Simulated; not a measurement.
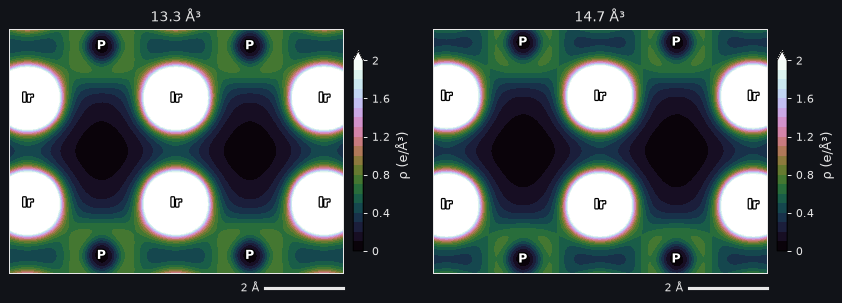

PIr2. The valence charge density (pseudo) of cells scaled evenly to different volumes (given per atom above each panel), on the (11̄0) plane of each (indices in the axes of the cell below), at one length scale and on one colour scale.

Computed without spin polarisation.

All numbers below come from DFT, LDA, PAW with the program's default frozen-core files, scalar-relativistic.

The density is the valence pseudo-density of a PAW calculation; it isn't the true density close to the nuclei.

The largest cell:

```cif
data_structure
_symmetry_space_group_name_H-M 'P 1'
_symmetry_Int_Tables_number 1
_cell_length_a 3.9653
_cell_length_b 3.9653
_cell_length_c 3.9653
_cell_angle_alpha 60.000
_cell_angle_beta 60.000
_cell_angle_gamma 60.000
_cell_volume 44.09
loop_
_atom_site_label
_atom_site_type_symbol
_atom_site_fract_x
_atom_site_fract_y
_atom_site_fract_z
_atom_site_occupancy
P1 P 0.00000 0.00000 0.00000 1
Ir1 Ir 0.25000 0.25000 0.25000 1
Ir2 Ir 0.75000 0.75000 0.75000 1
```

| volume (Å³/atom) | P–Ir contact in the plane (Å) | ρ at its midpoint (e/Å³) | pressure (GPa) | 
| --- | --- | --- | --- |
| 13.28 | 2.348 | 0.735 | 16.3 | 
| 14.13 | 2.397 | ? | ? | 
| 14.70 | 2.428 | 0.633 | −15.3 | 

**Estimate the missing row, and compare with the calculation.**

Over the known rows ln ρ falls by 1.87 per Å of P–Ir distance (the line through the two), which gives 0.671 e/Å³ at 2.397 Å; the calculation gives 0.671 e/Å³. For the pressure, a straight line in volume between the neighbouring rows gives −2.6 GPa; the calculation gives −4.9, lower because pressure rises ever faster on compression.

Timing: 3 timed runs behind this (inputs of 3 atoms) took 4.2 to 29 s of wall time each, on one thread of AMD EPYC 7R32 (Zen 2). Launch command: `dft run input.yaml --threads 1 --pin off --max-ram 4096MiB --backend cpu --events-out ev --progress --plain --runs-dir out`. The hosts were shared with other jobs. The program was a development build.
